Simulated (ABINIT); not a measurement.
**Optical-spectrum calculation of CdO (part 2 of 2)**

CdO (Fm-3m, 2 atoms in the cell); Kohn-Sham DFT of a periodic cell, LDA, PseudoDojo NC SR LDA v0.4.1 standard, no spin polarisation (ABINIT 10.8.3); cutoff 1278.94 eV, 6×6×6 k-mesh, fermi-dirac of 0.05 eV. The structure derives from an entry of the Crystallography Open Database.

Geometry of the input (Å; fractional positions):
```
0.0000  2.3495  2.3495
2.3495  0.0000  2.3495
2.3495  2.3495  0.0000
Cd 0.0000  0.0000  0.0000
O  0.5000  0.5000  0.5000
```

Log, continued
```
--- !ResultsGS
iteration_state: {dtset: 1, }
comment   : Summary of ground state results
lattice_vectors:
- [  0.0000000,   4.4399115,   4.4399115, ]
- [  4.4399115,   0.0000000,   4.4399115, ]
- [  4.4399115,   4.4399115,   0.0000000, ]
lattice_lengths: [   6.27898,    6.27898,    6.27898, ]
lattice_angles: [ 60.000,  60.000,  60.000, ] # degrees, (23, 13, 12)
lattice_volume:   1.7504630E+02
convergence: {deltae: -8.043E-12, res2:  8.450E-15, residm:  2.705E-05, diffor: null, }
etotal    :  -1.91790115E+02
entropy   :   0.00000000E+00
fermie    :   2.92895962E-01
cartesian_stress_tensor: # hartree/bohr^3
- [  2.23511427E-04,   0.00000000E+00,   0.00000000E+00, ]
- [  0.00000000E+00,   2.23511427E-04,   0.00000000E+00, ]
- [  0.00000000E+00,   0.00000000E+00,   2.23511427E-04, ]
pressure_GPa:  -6.5759E+00
xred      :
- [  0.0000E+00,   0.0000E+00,   0.0000E+00, Cd]
- [  5.0000E-01,   5.0000E-01,   5.0000E-01,  O]
cartesian_forces: # hartree/bohr
- [ -0.00000000E+00,  -0.00000000E+00,  -0.00000000E+00, ]
- [ -0.00000000E+00,  -0.00000000E+00,  -0.00000000E+00, ]
force_length_stats: {min:   0.00000000E+00, max:   0.00000000E+00, mean:   0.00000000E+00, }
...

 Integrated electronic density in atomic spheres:
 ------------------------------------------------
 Atom  Sphere_radius  Integrated_density
    1        2.00000         17.14639414
    2        2.00000          6.04247765
================================================================================

 ----iterations are completed or convergence reached----

 Mean square residual over all n,k,spin=   10.276E-08; max=  27.052E-06
 reduced coordinates (array xred) for    2 atoms
       0.000000000000      0.000000000000      0.000000000000
       0.500000000000      0.500000000000      0.500000000000
 rms dE/dt=  0.0000E+00; max dE/dt=  0.0000E+00; dE/dt below (all hartree)
    1       0.000000000000      0.000000000000      0.000000000000
    2       0.000000000000      0.000000000000      0.000000000000

 cartesian coordinates (angstrom) at end:
    1      0.00000000000000     0.00000000000000     0.00000000000000
    2      2.34949999845395     2.34949999845395     2.34949999845395

 cartesian forces (hartree/bohr) at end:
    1     -0.00000000000000    -0.00000000000000    -0.00000000000000
    2     -0.00000000000000    -0.00000000000000    -0.00000000000000
 frms,max,avg= 0.0000000E+00 0.0000000E+00   0.000E+00  0.000E+00  0.000E+00 h/b

 cartesian forces (eV/Angstrom) at end:
    1     -0.00000000000000    -0.00000000000000    -0.00000000000000
    2     -0.00000000000000    -0.00000000000000    -0.00000000000000
 frms,max,avg= 0.0000000E+00 0.0000000E+00   0.000E+00  0.000E+00  0.000E+00 e/A
 length scales=  6.278983101200  6.278983101200  6.278983101200 bohr
              =  3.322694762546  3.322694762546  3.322694762546 angstroms
 Fermi (or HOMO) energy (hartree) =   0.29290   Average Vxc (hartree)=  -0.46252
 Eigenvalues (hartree) for nkpt=  28  k points:
 kpt#   1, nband= 17, wtk=  0.02778, kpt= -0.0833 -0.1667  0.0000 (reduced coord)
  -3.39387   -1.96701   -1.96692   -1.96691   -0.33466    0.03912    0.04026    0.04395
   0.04651    0.05441    0.18881    0.23768    0.24341    0.34171    0.74770    0.81237
   0.82778
      occupation numbers for kpt#   1
   2.00000    2.00000    2.00000    2.00000    2.00000    2.00000    2.00000    2.00000
   2.00000    2.00000    2.00000    2.00000    2.00000    0.00000    0.00000    0.00000
   0.00000
 prteigrs : prtvol=0 or 1, do not print more k-points.

--- !EnergyTerms
iteration_state     : {dtset: 1, }
comment             : Components of total free energy in Hartree
kinetic             :  7.24729429389863E+01
hartree             :  4.89029572113625E+01
xc                  : -2.81931534287813E+01
Ewald energy        : -1.27284954973448E+02
psp_core            :  4.40340880918126E+00
local_psp           : -1.63268848177008E+02
non_local_psp       :  1.17755194183604E+00
internal            : -1.91790095677871E+02
'-kT*entropy'       : -1.96626045001529E-05
total_energy        : -1.91790115340476E+02
total_energy_eV     : -5.21887490669093E+03
band_energy         : -1.75134417371007E+01
...

 Cartesian components of stress tensor (hartree/bohr^3)
  sigma(1 1)=  2.23511427E-04  sigma(3 2)=  0.00000000E+00
  sigma(2 2)=  2.23511427E-04  sigma(3 1)=  0.00000000E+00
  sigma(3 3)=  2.23511427E-04  sigma(2 1)=  0.00000000E+00

-Cartesian components of stress tensor (GPa)         [Pressure= -6.5759E+00 GPa]
- sigma(1 1)=  6.57593322E+00  sigma(3 2)=  0.00000000E+00
- sigma(2 2)=  6.57593322E+00  sigma(3 1)=  0.00000000E+00
- sigma(3 3)=  6.57593322E+00  sigma(2 1)=  0.00000000E+00

================================================================================
== DATASET  2 ==================================================================

--- !DatasetInfo
iteration_state: {dtset: 2, }
dimensions: {natom: 2, nkpt: 28, mband: 23, nsppol: 1, nspinor: 1, nspden: 1, mpw: 2709, }
cutoff_energies: {ecut:  47.0, pawecutdg:  -1.0, }
electrons: {nelect:   2.60000000E+01, charge:   0.00000000E+00, occopt:   3.00000000E+00, tsmear:   1.83747000E-03, }
meta: {optdriver: 0, ionmov: 0, optcell: 0, iscf: -3, paral_kgb: 0, }
...

 mkfilename : getden/=0, take file _DEN from output of DATASET   1.

 Exchange-correlation functional for the present dataset will be:
  LDA: Perdew-Wang 92 LSD fit to Ceperley-Alder data - ixc=7
  J.P.Perdew and Y.Wang, PRB 45, 13244 (1992)

 Real(R)+Recip(G) space primitive vectors, cartesian coordinates (Bohr,Bohr^-1):
 R(1)=  0.0000000  4.4399115  4.4399115  G(1)= -0.1126149  0.1126149  0.1126149
 R(2)=  4.4399115  0.0000000  4.4399115  G(2)=  0.1126149 -0.1126149  0.1126149
 R(3)=  4.4399115  4.4399115  0.0000000  G(3)=  0.1126149  0.1126149 -0.1126149
 Unit cell volume ucvol=  1.7504630E+02 bohr^3
 Angles (23,13,12)=  6.00000000E+01  6.00000000E+01  6.00000000E+01 degrees

 getcut: wavevector=  0.0000  0.0000  0.0000  ngfft=  40  40  40
         ecut(hartree)=     47.000   => boxcut(ratio)=   2.06422
--------------------------------------------------------------------------------

================================================================================

--- !BeginCycle
iteration_state: {dtset: 2, }
solver: {iscf: -3, nstep: 120, nline: 4, wfoptalg: 0, }
tolerances: {tolwfr: 1.00E-12, }
...

     iter   Etot(hartree)      deltaE(h)  residm     vres2
 Non-SCF case, kpt    1 ( -0.08333 -0.16667  0.00000), residuals and eigenvalues=
  5.32E-13  3.08E-13  4.67E-13  7.96E-13  2.37E-13  1.67E-13  2.20E-13  1.92E-13
  3.47E-13  1.44E-13  2.97E-13  5.81E-13  7.08E-13  8.94E-14  1.76E-13  1.63E-13
  2.18E-13  9.88E-13  2.50E-13  1.41E-10  2.20E-09  1.59E-06  1.21E-04
 -3.3939E+00 -1.9670E+00 -1.9669E+00 -1.9669E+00 -3.3466E-01  3.9118E-02
  4.0259E-02  4.3953E-02  4.6510E-02  5.4411E-02  1.8881E-01  2.3768E-01
  2.4341E-01  3.4171E-01  7.4770E-01  8.1237E-01  8.2778E-01  8.7250E-01
  9.6059E-01  1.0326E+00  1.0694E+00  1.1626E+00  1.2050E+00
 prteigrs : prtvol=0 or 1, do not print more k-points.

--- !ResultsGS
iteration_state: {dtset: 2, }
comment   : Summary of ground state results
lattice_vectors:
- [  0.0000000,   4.4399115,   4.4399115, ]
- [  4.4399115,   0.0000000,   4.4399115, ]
- [  4.4399115,   4.4399115,   0.0000000, ]
lattice_lengths: [   6.27898,    6.27898,    6.27898, ]
lattice_angles: [ 60.000,  60.000,  60.000, ] # degrees, (23, 13, 12)
lattice_volume:   1.7504630E+02
convergence: {deltae:  0.000E+00, res2:  0.000E+00, residm:  9.904E-13, diffor:  0.000E+00, }
etotal    :  -1.91790115E+02
entropy   :   0.00000000E+00
fermie    :   2.92895963E-01
cartesian_stress_tensor: null
pressure_GPa: null
xred      :
- [  0.0000E+00,   0.0000E+00,   0.0000E+00, Cd]
- [  5.0000E-01,   5.0000E-01,   5.0000E-01,  O]
cartesian_forces: null
force_length_stats: {min: null, max: null, mean: null, }
...

 Integrated electronic density in atomic spheres:
 ------------------------------------------------
 Atom  Sphere_radius  Integrated_density
    1        2.00000         17.14639413
    2        2.00000          6.04247763
================================================================================

 ----iterations are completed or convergence reached----

 Mean square residual over all n,k,spin=   43.019E-14; max=  99.037E-14
 reduced coordinates (array xred) for    2 atoms
       0.000000000000      0.000000000000      0.000000000000
       0.500000000000      0.500000000000      0.500000000000

 cartesian coordinates (angstrom) at end:
    1      0.00000000000000     0.00000000000000     0.00000000000000
    2      2.34949999845395     2.34949999845395     2.34949999845395
 length scales=  6.278983101200  6.278983101200  6.278983101200 bohr
              =  3.322694762546  3.322694762546  3.322694762546 angstroms
 Eigenvalues (hartree) for nkpt=  28  k points:
 kpt#   1, nband= 23, wtk=  0.02778, kpt= -0.0833 -0.1667  0.0000 (reduced coord)
  -3.39387   -1.96701   -1.96692   -1.96691   -0.33466    0.03912    0.04026    0.04395
   0.04651    0.05441    0.18881    0.23768    0.24341    0.34171    0.74770    0.81237
   0.82778    0.87250    0.96059    1.03260    1.06940    1.16264    1.20501
      occupation numbers for kpt#   1
   2.00000    2.00000    2.00000    2.00000    2.00000    2.00000    2.00000    2.00000
   2.00000    2.00000    2.00000    2.00000    2.00000    0.00000    0.00000    0.00000
   0.00000    0.00000    0.00000    0.00000    0.00000    0.00000    0.00000
 prteigrs : prtvol=0 or 1, do not print more k-points.

--- !EnergyTerms
iteration_state     : {dtset: 2, }
comment             : Components of total free energy in Hartree
kinetic             :  7.24729417783868E+01
hartree             :  4.89029572113625E+01
xc                  : -2.81931534287813E+01
Ewald energy        : -1.27284954973448E+02
psp_core            :  4.40340880918126E+00
local_psp           : -1.63268848177008E+02
non_local_psp       :  1.17755218096728E+00
internal            : -1.91790096599339E+02
'-kT*entropy'       : -1.96626048047785E-05
total_energy        : -1.91790116261944E+02
...

--- !EnergyTermsDC
iteration_state     : {dtset: 2, }
comment             : '"Double-counting" decomposition of free energy'
band_energy         : -1.75134417079498E+01
Ewald energy        : -1.27284954973448E+02
psp_core            :  4.40340880918126E+00
xc_dc               : -5.13951078056432E+01
internal            : -1.91790095677860E+02
'-kT*entropy'       : -1.96626048047785E-05
total_energy_dc     : -1.91790115340465E+02
...

================================================================================
== DATASET  3 ==================================================================

--- !DatasetInfo
iteration_state: {dtset: 3, }
dimensions: {natom: 2, nkpt: 28, mband: 19, nsppol: 1, nspinor: 1, nspden: 1, mpw: 2709, }
cutoff_energies: {ecut:  47.0, pawecutdg:  -1.0, }
electrons: {nelect:   2.60000000E+01, charge:   0.00000000E+00, occopt:   3.00000000E+00, tsmear:   1.83747000E-03, }
meta: {optdriver: 8, wfk_task: 7, }
...

 mkfilename : getwfk/=0, take file _WFK from output of DATASET   2.

 Exchange-correlation functional for the present dataset will be:
  LDA: Perdew-Wang 92 LSD fit to Ceperley-Alder data - ixc=7
  J.P.Perdew and Y.Wang, PRB 45, 13244 (1992)

--------------------------------------------------------------------------------

 Computation of velocity matrix elements (DDK)

 Parameters extracted from the Abinit header:
    ecut:     47.0
    nkpt:    864
    mband:   23
    nsppol:  1
    nspinor: 1
    useylm:  0
    inclvkb: 2
    bmin: 1, bmax: 23
    Computing diagonal and off-diagonal matrix elements
    Between band index bmin: 1, bmax: 23

== END DATASET(S) ==============================================================
================================================================================

 -outvars: echo values of variables after computation  --------
            acell      6.2789831012E+00  6.2789831012E+00  6.2789831012E+00 Bohr
           etotal1    -1.9179011534E+02
           etotal2    -1.9179011534E+02
           etotal3     0.0000000000E+00
            fcart1    -0.0000000000E+00 -0.0000000000E+00 -0.0000000000E+00
                      -0.0000000000E+00 -0.0000000000E+00 -0.0000000000E+00
            fcart3     0.0000000000E+00  0.0000000000E+00  0.0000000000E+00
                       0.0000000000E+00  0.0000000000E+00  0.0000000000E+00
            rprim      0.0000000000E+00  7.0710678120E-01  7.0710678120E-01
                       7.0710678120E-01  0.0000000000E+00  7.0710678120E-01
                       7.0710678120E-01  7.0710678120E-01  0.0000000000E+00
           strten1     2.2351142714E-04  2.2351142714E-04  2.2351142714E-04
                       0.0000000000E+00  0.0000000000E+00  0.0000000000E+00
           strten3     0.0000000000E+00  0.0000000000E+00  0.0000000000E+00
                       0.0000000000E+00  0.0000000000E+00  0.0000000000E+00
           xangst      0.0000000000E+00  0.0000000000E+00  0.0000000000E+00
                       2.3494999985E+00  2.3494999985E+00  2.3494999985E+00
             xred      0.0000000000E+00  0.0000000000E+00  0.0000000000E+00
                       5.0000000000E-01  5.0000000000E-01  5.0000000000E-01
 Calculation completed.
```

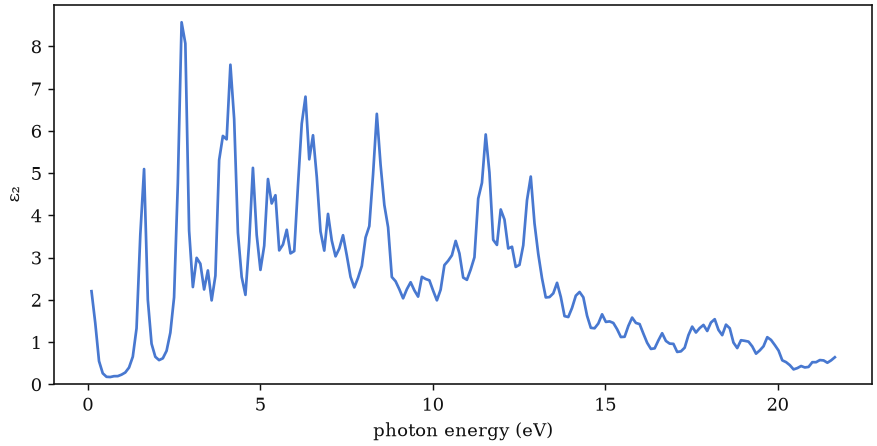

Imaginary part of the dielectric function (first component that the program prints). The highest peak, 8.6, lies at 2.72 eV.

Results in brief

```json
{"quantity": "outcome", "value": "converged"}
{"quantity": "space group (tolerance 0.01 Å)", "value": "Fm-3m (225)"}
{"quantity": "electrons treated", "value": "26"}
{"quantity": "free energy", "value": "−5218.8749 eV"}
{"quantity": "Fermi energy", "value": "7.970 eV"}
{"quantity": "gap on the k-point mesh", "value": "0.39 eV"}
{"quantity": "pressure", "value": "−6.58 GPa"}
{"quantity": "largest force (length of the vector)", "value": "under 0.001 eV/Å"}
```

Notes

Points of doubt noted for this run: no intraband term. The cell is under a tension of 6.6 GPa at this level, so it is not at its volume of zero pressure.

Hardware: one thread of Arm Neoverse V1. The host was shared with other jobs.
